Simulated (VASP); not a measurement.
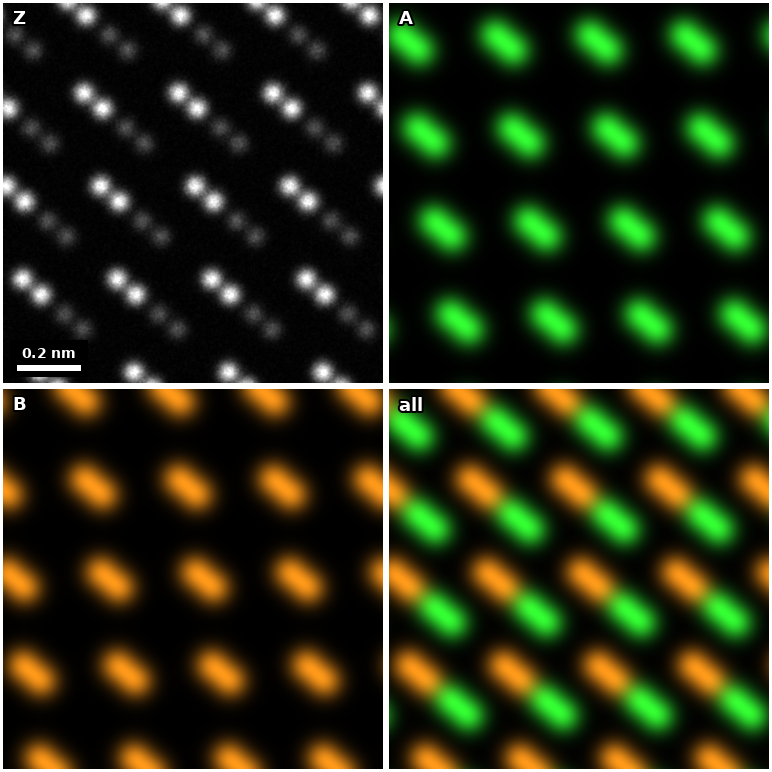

GaP (P6_3mc, No. 186) along [211]. Panel Z: The image is simulated as a sum over atoms of Z^1.7, blurred by a 0.50 Å probe (no channelling). Shot noise was added. The other panels are simulated element maps (the number of atoms of one element along the beam, blurred by 0.9 Å; each on its own scale, no channelling); the last overlays them. Atomic positions: coordinates from a relaxation with VASP Kohn-Sham DFT of a periodic cell, MS2, VASP PAW PBE potentials, recommended (VASP 6.6.1).

```
Ga P
1.0
     3.83369    0.00000    0.00000
    -1.91685    3.32008    0.00000
     0.00000    0.00000    6.31719
Ga P
2 2
Direct
  0.33333 0.66667 0.00008
  0.66667 0.33333 0.50008
  0.33333 0.66667 0.37392
  0.66667 0.33333 0.87392
```

Q: Which element does each lettered map show?

A: P, B: Ga. The projected cell (2.99 × 2.99 Å, 100°) holds 4 columns: 2 of Ga and 2 of P. No column is shared by two of the mapped elements.

The MS2 cell relaxation behind this (4 atoms in its input) took 14 min on one MPI rank of AMD EPYC 9R45 (Zen 5). Command: `mpirun -np 1 vasp_std > vasp.out`. The host was shared with other jobs.
